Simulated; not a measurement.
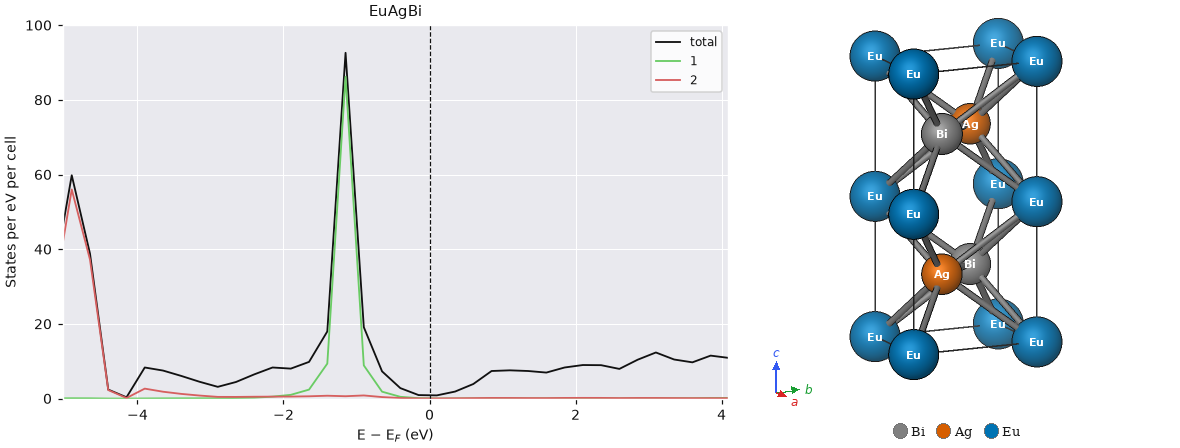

Density of states, beside the structure. Energies are counted from the Fermi level. The partial curves are projected on Löwdin-orthogonalised atomic shells.

Calculation on EuAgBi, space group P6_3/mmc (No. 194), 12 atoms in the cell.

Method: DFT with PBE, PAW plane waves, U = 4.04 eV, J = 0.65 eV on Eu f, spin-polarised, 6×6×2 k mesh, 420 eV cutoff.

**The numbered curves are projections. Which is which? The candidates: Ag 4d, Eu 4f.**

1 is Eu 4f; 2 is Ag 4d.

**What is the density of states at the Fermi level?**

It is a metal. The density of states at the Fermi level is about 0.89 per eV and cell (mean within 0.25 eV), or 0.074 per atom.

Spin-orbit coupling is left out, which matters for Bi and Eu.

The run behind this (12 atoms in its input) took 7.8 min (wall time) on 2 threads (processor not recorded). The program was a development build.
